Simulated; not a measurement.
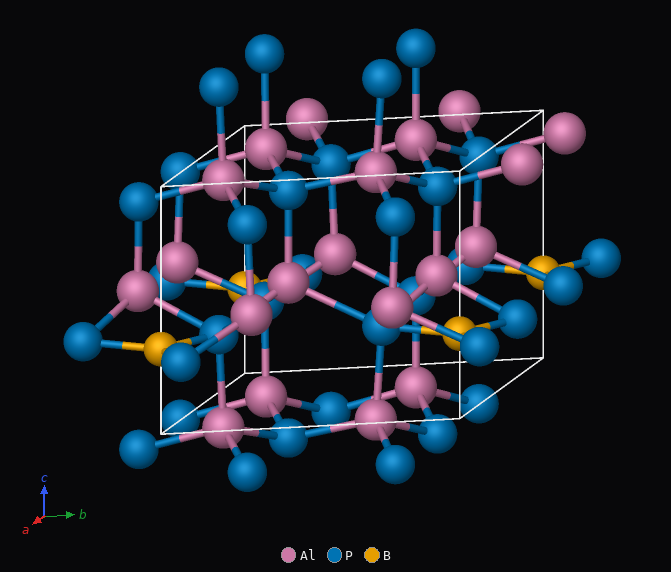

Ball-and-stick representation of a periodic structure, projected slightly off an axis. The edges of the conventional unit cell are marked. Bonded neighbours in the next cells are drawn too.

The structure is one of Al$_{8}$BP$_{8}$. The atoms follow space group P3m1 (No. 156); the Bravais lattice is primitive hexagonal. Atoms per cell: 17 (8 Al, 1 B, 8 P). Al is linked to four P in a distorted tetrahedral arrangement. The coordination shell of B holds three P in a trigonal planar arrangement. With the cut-offs used for the sticks, the coordination is P 4 to 5 (mean 4.4). The bonds build a three-dimensional framework.

Starting structure: a structure listed in the Materials Project, repeated into a supercell with a point defect put in. The atoms were relaxed in a fixed cell with the program, DFT PBE, scalar-relativistic, plane waves, PAW.

Timing: the PBE relaxation behind this (17 atoms in its input) took 65 s (wall time) on 4 threads of Arm Neoverse V1, with a peak memory of 0.81 GiB. The host was shared, so the time is rough. The program was a development build.
